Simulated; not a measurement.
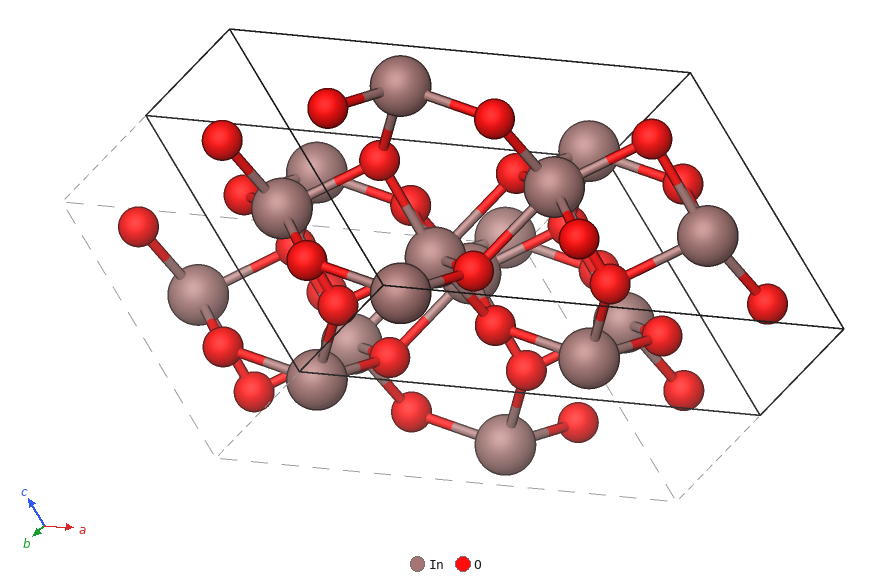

Drawn in the ball-and-stick manner and seen from a general direction. One conventional unit cell is drawn solid; the view covers 1×2×1 cells.

In2O3, space group C2/c (No. 15), a = 9.18 Å, b = 5.51 Å, c = 5.74 Å, α = 90.00°, β = 122.24°, γ = 90.00°.

Electronic-structure method: DFT r2SCAN, scalar-relativistic, plane waves, PAW. Parameters: an energy cutoff of 500 eV, k-points about 0.24 Å⁻¹ apart, Gaussian smearing of 0.05 eV, no spin polarisation.

What is the band gap, if any?

Answer. A semiconductor at this level, with a gap of 1.98 eV on the k-mesh (the true edges may lie between mesh points, so the gap can be somewhat smaller).

Give the pressure and its sign.

Answer. The computed pressure is 8.1 GPa (compressed: it would expand). The stress isn't hydrostatic: its largest component is 13.9 GPa in size.

The initial geometry was a structure as deposited in the Crystallography Open Database. The cell was then strained or its atoms displaced on purpose. A calculation with the program used it as input.

At this level of theory the cell isn't at rest (compressed, at 8 GPa), so its distances can differ from those at equilibrium, the more so the softer the solid.

Run time: the r2SCAN single point behind this (10 atoms in its input) took 25 s (wall time) on 2 threads of Intel Xeon Platinum 8488C (Sapphire Rapids), with a peak memory of 1.1 GiB. Command: `dft run input.yaml --threads 2 --pin off --max-ram 5120MiB --backend cpu --events-out ev --progress --plain --runs-dir out`. The host was shared with other jobs. The program was a development build.
